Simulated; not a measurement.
# GaAs: single-point calculation

- system: GaAs (F-43m, 16 atoms in the cell)
- method: DFT LDA, scalar-relativistic, plane waves, PAW, no spin polarisation

The structure derives from a Materials Project entry. It belongs to a series of runs on one base structure; here: the perfect crystal in a cell of 16 atoms. Figures and captions count atoms from 1; the log counts them from 0 in places.

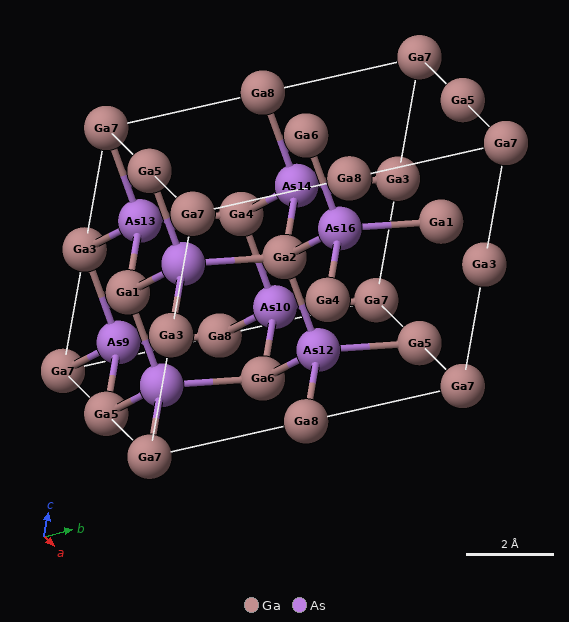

*The structure as given in the input (ball-and-stick view of the cell of the calculation, seen slightly off an axis; atoms are numbered from 1 in the order of the input).*

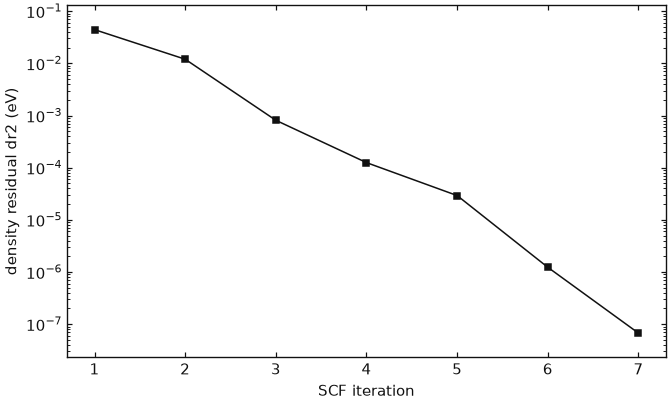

*Convergence of the self-consistent field: density residual dr2 against the SCF iteration.*

The residual falls at every step.

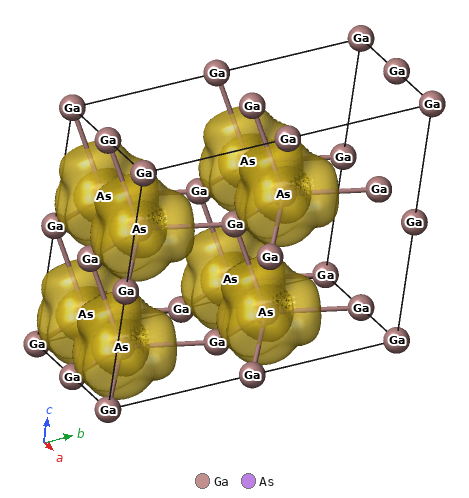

*Isosurface of the electron localisation function at 0.6 (yellow), seen slightly off an axis. Only the valence region is drawn (cores and ρ < 0.01 e/Å³ removed). Sticks mark near contacts. The outline is the calculation cell.*

Values along some short contacts: Ga–As (2.43 Å): the ELF peaks at about 0.80 between the atoms (a covalent bond). The plotted fields are those of the smooth pseudo-waves, so they aren't physical inside the PAW spheres.

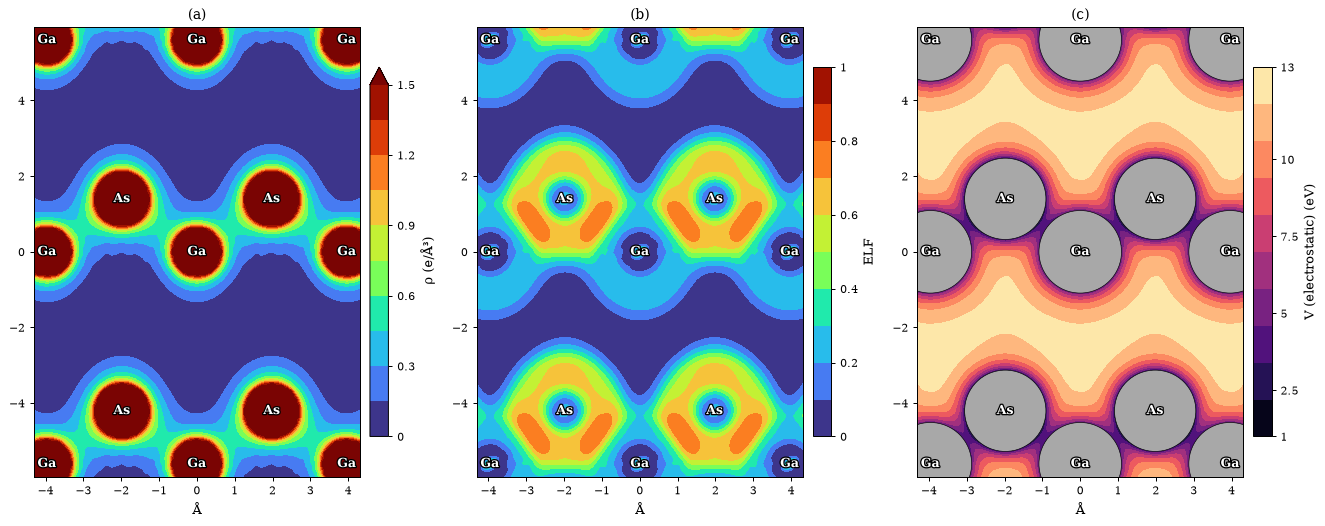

*(a) valence electron density; (b) ELF; (c) electrostatic potential (local pseudopotential plus Hartree) felt by an electron on the (11̄0) plane of the calculation cell. Grey discs, where drawn, cover atomic cores.*

The plane passes through Ga and As nuclei. Ga–As (2.43 Å): the density is about 0.51 e/Å³ at the midpoint; the ELF peaks at about 0.80 between the atoms, as expected for localised, shared-pair bonding. Away from the nuclei the density in this plane falls to 0.02 e/Å³ at its lowest. The strong features right at Ga lie inside the PAW spheres (semicore, d or f shells) and say nothing about bonding. Outside the cores the potential energy rises away from the atoms and is highest about 2.4 Å from the nearest atoms; outside the discs it spans about 11 eV, and its zero is arbitrary.

The input and output of the run follow.

Input file:
```yaml
crystal:
  lattice:
    - [0.0, 5.603381592, -5.603381592]
    - [5.603381592, 5.603381592, 0.0]
    - [5.603381592, 0.0, -5.603381592]
  atoms:
    - { symbol: Ga, position: [0.5, 0.0, 0.5] }
    - { symbol: Ga, position: [0.5, 0.5, 0.5] }
    - { symbol: Ga, position: [0.0, 0.0, 0.5] }
    - { symbol: Ga, position: [0.0, 0.5, 0.5] }
    - { symbol: Ga, position: [0.5, 0.0, 0.0] }
    - { symbol: Ga, position: [0.5, 0.5, 0.0] }
    - { symbol: Ga, position: [0.0, 0.0, 0.0] }
    - { symbol: Ga, position: [0.0, 0.5, 0.0] }
    - { symbol: As, position: [0.125, 0.125, 0.125] }
    - { symbol: As, position: [0.125, 0.625, 0.125] }
    - { symbol: As, position: [0.625, 0.125, 0.125] }
    - { symbol: As, position: [0.625, 0.625, 0.125] }
    - { symbol: As, position: [0.125, 0.125, 0.625] }
    - { symbol: As, position: [0.125, 0.625, 0.625] }
    - { symbol: As, position: [0.625, 0.125, 0.625] }
    - { symbol: As, position: [0.625, 0.625, 0.625] }
basis:
  ecutwfc: 420
  xc_grid: 2
kpoints:
  mp_grid: { grid: [3, 3, 3], shift: [0.0, 0.0, 0.0] }
hamiltonian:
  xc: lda
scf:
  occupations: { method: gaussian, width: 0.02 }
output:
  forces: true
  stress: true
  eigenvalues: true
  write_density: true
  write_potential: true
  elf: true
  volumetric_format: npy
```

Launch command:
```bash
dft run input.yaml --threads 4 --pin off --max-ram 8192MiB --backend cpu --events-out ev --progress --plain --runs-dir out
```

Output:
```
Engine: dft, x86_64-unknown-linux-gnu
Pseudopotentials: kind: paw
Pseudopotential: Ga, paw, valence charge 13, recommended cutoff 420 eV (normal), Ga.paw
Pseudopotential: As, paw, valence charge 15, recommended cutoff 420 eV (normal), As.paw
Functional definition: SPW92
  exchange = slater_x
  correlation = pw_c
Crystal: 16 atoms, lattice volume = 351.869 Å³
Basis set: ecut = 420 eV, 6855 PW (Γ), exchange–correlation on 108×108×108 points (8 copies of the dense FFT grid, shifted against one another)
Bands: 135, of which v1, the nominal top of the filled ones, is band 112 counted from 1 (111 counted from 0)
Symmetry: 192 space group operations
Space group: F-43m (ITA 216), of the structure as read, at distance tolerance 7.1e-5 Å
k-points: 4 of 27 (time reversal used)
Non-local potential: Ga, projectors of the file, l = 0: 2, l = 1: 2, l = 2: 3, l = 3: 1
Non-local potential: As, projectors of the file, l = 0: 2, l = 1: 2, l = 2: 3, l = 3: 1
PAW form: soft (Blöchl's): semilocal exchange-correlation on the pseudo side does not see the compensation charge
PAW frozen core: Ga, regenerated for the run's functional, and the local potential with it (the file was generated under x = pbe(κ = 0.804, μ = 0.2195149727645171), c = pbe(β = 0.06672455060314922))
PAW frozen core: As, regenerated for the run's functional, and the local potential with it (the file was generated under x = pbe(κ = 0.804, μ = 0.2195149727645171), c = pbe(β = 0.06672455060314922))
PAW one-centre angular grid: Ga, 590 points (default); XC on 64 Gauss nodes
PAW one-centre angular grid: As, 590 points (default); XC on 64 Gauss nodes
Initial density: superposition of atomic densities (neutral atoms: chi_scale 0, normalization atom), corrected by the library's trained network
Initial wavefunctions: pseudopotential atomic-orbital guess
Functional: x = slater, c = lda
SCF iter   1: F=—  HF=-67850.184898 eV  |F-HF|=—  |Δ(HF+E_count)|=         —  Δρ=4.69e-3  dr2=4.43e-2  ethr=1.77e-3  ⟨swp⟩=6.0  Hψ=1796  notcnv=0  defer=1
preconditioner: auto → Resta (q_TF=auto, 2.530 Å⁻¹)  ε∞=3.6  [insulator: Δε(μ)=0.459 eV  Ē_g=14.605 eV  σ=0.020 eV  W_gap=1.00  n_scr=112 (ndim 8)  ℏωp=23.8 eV  f_vac=0.078  D(μ)=0.00/eV (n_scr^D=0)  ε∞_Penn≈3.6]
SCF iter   2: F=—  HF=-67850.162740 eV  |F-HF|=—  |Δ(HF+E_count)|=   2.22e-2  Δρ=2.62e-3  dr2=1.20e-2  ethr=1.98e-5  ⟨swp⟩=3.0  Hψ=1096  notcnv=0  defer=68
SCF iter   3: F=—  HF=-67850.161366 eV  |F-HF|=—  |Δ(HF+E_count)|=   1.37e-3  Δρ=5.12e-4  dr2=8.10e-4  ethr=5.34e-6  ⟨swp⟩=3.0  Hψ=773  notcnv=0  defer=68
SCF iter   4: F=—  HF=-67850.161348 eV  |F-HF|=—  |Δ(HF+E_count)|=   1.84e-5  Δρ=1.80e-4  dr2=1.25e-4  ethr=3.62e-7  ⟨swp⟩=2.0  Hψ=918  notcnv=0  defer=68
SCF iter   5: F=—  HF=-67850.161195 eV  |F-HF|=—  |Δ(HF+E_count)|=   1.53e-4  Δρ=9.12e-5  dr2=2.92e-5  ethr=5.57e-8  ⟨swp⟩=2.0  Hψ=760  notcnv=0  defer=68
SCF iter   6: F=—  HF=-67850.161187 eV  |F-HF|=—  |Δ(HF+E_count)|=   8.54e-6  Δρ=1.75e-5  dr2=1.23e-6  ethr=1.30e-8  ⟨swp⟩=2.0  Hψ=760  notcnv=0  defer=68
SCF iter   7: F=-67850.161186 eV  HF=-67850.161186 eV  |F-HF|=3.50e-8  |Δ(HF+E_count)|=   2.29e-7  Δρ=4.53e-6  dr2=6.73e-8  ethr=4.46e-11  ⟨swp⟩=11.0  Hψ=4048  notcnv=0
SCF 1 converged in 7 iterations: F = -67850.161186 eV  dr2 = 6.73e-8
  greatest PAW one-centre occupation: 0.999 electrons in one spin orbital (limit 2), on the As atom at site 15 (counted from 0), in its partial waves of l = 2
SCF converged after 7 iterations
Free energy (F): -67850.161186 eV
Harris-Foulkes:  -67850.161186 eV  (|F-HF|=3.50e-8)
Internal energy: -67850.161186 eV  (E = F + TS)
E sigma→0 (E₀):  -67850.161186 eV
Fermi energy:    8.489765 eV
--- Per-component energies (eV) ---
  E_band       = -2518.219685
  E_kinetic    = 1768.076265
  E_local      = -31105.068832  (includes V_loc(G=0)·N_el)
  E_nonlocal   = -1907.712774
  E_hartree    = 15668.763769
  E_xc         = -1186.271590
  E_vxc        = -1110.954084  (∫ρ·V_xc dr)
  E_paw        = -29334.677795  (= ΣΔE_a)
  E_vpaw       = -1500.096482  (= ΣTr[D̂ρ^β])
  E_aug_tail   = -0.000853  (compensation charges beyond the density's cutoff)
  E_ewald      = -21783.699055
  E_core_change = 30.429680  (= ΣΔE_core)
  E_smearing   = -0.000000  (= −TS)
  E_closure    = 0.000000  (closes the sum)
  Σ components = -67850.161186   (vs F -67850.161186, Δ=0.00e0)
--- Forces (eV/Å), atoms counted from 1 ---
  atom   1  Ga     0.00000000    -0.00000000    -0.00000000
  atom   2  Ga     0.00000000     0.00000000    -0.00000000
  atom   3  Ga     0.00000000     0.00000000     0.00000000
  atom   4  Ga     0.00000000     0.00000000    -0.00000000
  atom   5  Ga     0.00000000     0.00000000    -0.00000000
  atom   6  Ga     0.00000000     0.00000000     0.00000000
  atom   7  Ga     0.00000000     0.00000000     0.00000000
  atom   8  Ga     0.00000000     0.00000000    -0.00000000
  atom   9  As    -0.00000000     0.00000000    -0.00000000
  atom  10  As    -0.00000000    -0.00000000    -0.00000000
  atom  11  As    -0.00000000    -0.00000000     0.00000000
  atom  12  As    -0.00000000    -0.00000000     0.00000000
  atom  13  As    -0.00000000    -0.00000000    -0.00000000
  atom  14  As    -0.00000000     0.00000000    -0.00000000
  atom  15  As    -0.00000000    -0.00000000    -0.00000000
  atom  16  As    -0.00000000    -0.00000000     0.00000000
  max |Σ_I F_I| component: 7.42e-16 eV/Å
--- Stress (GPa, compression-positive) ---
       -0.046705      -0.000000      -0.000000
       -0.000000      -0.046705      -0.000000
        0.000000       0.000000      -0.046705
  P = ⅓ Tr σ = -0.0467 GPa (-0.467 kbar)
--- Band table (eV) ---
  k-point 0: bands = ["-27.0682", "-27.0682", "-27.0682", "-27.0672", "-27.0672", "-27.0672", "-27.0669", "-27.0669", "-27.0669", "-27.0669", "-27.0663", "-27.0663", "-27.0663", "-27.0663", "-27.0663", "-27.0663", "-27.0663", "-27.0663", "-27.0652", "-27.0652", "-27.0652", "-27.0652", "-27.0652", "-27.0652", "-27.0567", "-27.0567", "-27.0567", "-27.0562", "-27.0562", "-27.0559", "-27.0559", "-27.0559", "-27.0559", "-27.0559", "-27.0559", "-27.0559", "-27.0559", "-27.0551", "-27.0551", "-27.0551", "-6.8354", "-6.8354", "-6.8354", "-6.8021", "-6.8021", "-6.8021", "-6.8021", "-6.7141", "-6.7141", "-6.7141", "-6.6931", "-6.6931", "-6.6931", "-6.6931", "-6.6931", "-6.6931", "-6.6931", "-6.6931", "-6.6604", "-6.6604", "-6.6604", "-6.6604", "-6.6604", "-6.6604", "-6.6585", "-6.6585", "-6.6585", "-6.6297", "-6.6297", "-6.6256", "-6.6256", "-6.6256", "-6.6256", "-6.6256", "-6.6256", "-6.6256", "-6.6256", "-6.6165", "-6.6165", "-6.6165", "-4.7308", "-2.8880", "-2.8880", "-2.8880", "-2.8880", "-2.1177", "-2.1177", "-2.1177", "1.2439", "1.2439", "1.2439", "1.4058", "1.4058", "1.4058", "1.4058", "5.4662", "5.4662", "5.4662", "5.4662", "5.4662", "5.4662", "7.0620", "7.0620", "7.0620", "7.0620", "7.0620", "7.0620", "7.0620", "7.0620", "8.2485", "8.2485", "8.2485", "8.7302", "9.1651", "9.1651", "9.1651", "9.1651", "9.5416", "9.5416", "9.5416", "9.7858", "9.7858", "9.7858", "11.9352", "11.9352", "11.9352", "12.8473", "12.8473", "12.8473", "12.8473", "12.8473", "12.8473", "12.8473", "12.8473", "15.6737"]
  k-point 1: bands = ["-27.0678", "-27.0678", "-27.0678", "-27.0671", "-27.0670", "-27.0670", "-27.0670", "-27.0670", "-27.0670", "-27.0670", "-27.0665", "-27.0665", "-27.0662", "-27.0662", "-27.0662", "-27.0660", "-27.0660", "-27.0660", "-27.0656", "-27.0656", "-27.0656", "-27.0654", "-27.0654", "-27.0654", "-27.0565", "-27.0565", "-27.0565", "-27.0561", "-27.0561", "-27.0561", "-27.0561", "-27.0561", "-27.0560", "-27.0560", "-27.0557", "-27.0557", "-27.0557", "-27.0553", "-27.0553", "-27.0553", "-6.8240", "-6.8240", "-6.8240", "-6.8065", "-6.8065", "-6.8065", "-6.7828", "-6.7393", "-6.7076", "-6.7076", "-6.6970", "-6.6970", "-6.6887", "-6.6887", "-6.6887", "-6.6842", "-6.6842", "-6.6842", "-6.6725", "-6.6725", "-6.6725", "-6.6676", "-6.6676", "-6.6676", "-6.6494", "-6.6494", "-6.6494", "-6.6340", "-6.6340", "-6.6340", "-6.6299", "-6.6299", "-6.6281", "-6.6281", "-6.6243", "-6.6243", "-6.6243", "-6.6199", "-6.6199", "-6.6199", "-4.3984", "-3.5376", "-2.7542", "-2.7542", "-2.7542", "-2.3870", "-2.3870", "-2.3870", "1.6737", "1.6737", "1.6737", "1.6741", "1.6741", "1.6741", "2.7141", "4.8341", "4.8341", "4.8341", "5.4567", "5.5002", "5.5002", "5.5002", "5.7750", "5.7750", "5.7750", "6.5424", "6.5424", "6.5424", "7.2837", "7.2837", "7.8495", "7.8495", "9.3877", "9.8383", "9.9672", "9.9672", "9.9672", "10.5106", "10.5106", "10.5106", "11.5076", "11.5076", "11.5076", "12.5003", "12.5003", "12.6645", "12.6645", "12.6645", "12.9034", "12.9171", "12.9171", "14.0213", "14.0213", "14.0213", "15.2690"]
  k-point 2: bands = ["-27.0679", "-27.0675", "-27.0675", "-27.0675", "-27.0668", "-27.0668", "-27.0668", "-27.0668", "-27.0667", "-27.0667", "-27.0664", "-27.0664", "-27.0664", "-27.0664", "-27.0662", "-27.0662", "-27.0662", "-27.0662", "-27.0659", "-27.0659", "-27.0657", "-27.0657", "-27.0652", "-27.0652", "-27.0566", "-27.0565", "-27.0565", "-27.0563", "-27.0559", "-27.0559", "-27.0559", "-27.0559", "-27.0559", "-27.0559", "-27.0559", "-27.0559", "-27.0559", "-27.0554", "-27.0553", "-27.0553", "-6.8254", "-6.8254", "-6.8111", "-6.7993", "-6.7993", "-6.7993", "-6.7993", "-6.7524", "-6.7012", "-6.7012", "-6.6901", "-6.6901", "-6.6901", "-6.6901", "-6.6884", "-6.6884", "-6.6884", "-6.6884", "-6.6749", "-6.6749", "-6.6743", "-6.6743", "-6.6658", "-6.6658", "-6.6504", "-6.6458", "-6.6458", "-6.6356", "-6.6303", "-6.6303", "-6.6303", "-6.6303", "-6.6286", "-6.6286", "-6.6286", "-6.6286", "-6.6264", "-6.6226", "-6.6226", "-6.6198", "-4.2879", "-3.1134", "-2.9926", "-2.9926", "-2.9926", "-2.9926", "-2.0699", "-2.0699", "1.3861", "1.3861", "2.1087", "2.1087", "2.1087", "2.1087", "2.7650", "4.7620", "4.7620", "4.9024", "4.9024", "5.2922", "5.2922", "5.2922", "5.2922", "5.4742", "5.9326", "5.9326", "6.9984", "6.9984", "6.9984", "6.9984", "7.1878", "7.1878", "9.6820", "10.6713", "10.6713", "10.6713", "10.6713", "10.7016", "10.7861", "11.3270", "11.4203", "11.4203", "11.6557", "11.6557", "12.9152", "12.9152", "12.9152", "12.9152", "13.5337", "13.5337", "13.5527", "13.5527", "13.5527", "13.5527", "15.3652"]
  k-point 3: bands = ["-27.0674", "-27.0674", "-27.0673", "-27.0673", "-27.0671", "-27.0671", "-27.0668", "-27.0668", "-27.0667", "-27.0665", "-27.0665", "-27.0665", "-27.0663", "-27.0663", "-27.0662", "-27.0662", "-27.0661", "-27.0661", "-27.0660", "-27.0657", "-27.0657", "-27.0657", "-27.0655", "-27.0655", "-27.0563", "-27.0563", "-27.0563", "-27.0563", "-27.0562", "-27.0562", "-27.0562", "-27.0562", "-27.0559", "-27.0557", "-27.0557", "-27.0556", "-27.0556", "-27.0556", "-27.0556", "-27.0556", "-6.8163", "-6.8160", "-6.8160", "-6.8079", "-6.8079", "-6.7859", "-6.7859", "-6.7689", "-6.7001", "-6.6966", "-6.6918", "-6.6918", "-6.6891", "-6.6891", "-6.6845", "-6.6845", "-6.6839", "-6.6839", "-6.6816", "-6.6773", "-6.6773", "-6.6733", "-6.6721", "-6.6721", "-6.6413", "-6.6413", "-6.6389", "-6.6388", "-6.6388", "-6.6385", "-6.6385", "-6.6330", "-6.6278", "-6.6266", "-6.6263", "-6.6263", "-6.6238", "-6.6238", "-6.6236", "-6.6236", "-3.8828", "-3.5915", "-3.5915", "-2.8481", "-2.8481", "-2.3160", "-2.3148", "-2.3148", "1.5787", "1.5787", "1.6198", "2.3000", "2.3000", "3.3874", "3.3874", "4.0248", "4.1069", "4.4339", "4.4339", "4.8976", "4.8976", "5.6818", "5.6818", "6.0542", "6.1073", "6.1073", "6.2140", "6.3027", "6.3027", "6.6124", "6.6124", "7.6998", "10.3774", "10.6801", "10.6801", "10.8184", "11.6403", "11.6403", "11.8351", "11.8351", "11.9983", "11.9983", "12.0642", "12.0642", "12.5189", "12.5189", "12.6893", "12.8042", "13.2646", "13.2646", "13.8396", "13.8396", "13.8634", "14.1380", "14.3393"]
```

Summary:

- outcome: converged
- space group (tolerance 0.01 Å): F-43m (216)
- electrons treated: 224
- free energy: −67850.1612 eV
- Fermi energy: 8.490 eV
- gap on the k-point mesh: 0.48 eV
- pressure: −0.05 GPa
- largest force (length of the vector): under 0.001 eV/Å
- hardware: 4 threads of Intel Xeon @ 2.70GHz, 189 GiB of memory available, shared host
- wall time: 10 s (CPU time 31 s)
- peak memory: 1.1 GiB
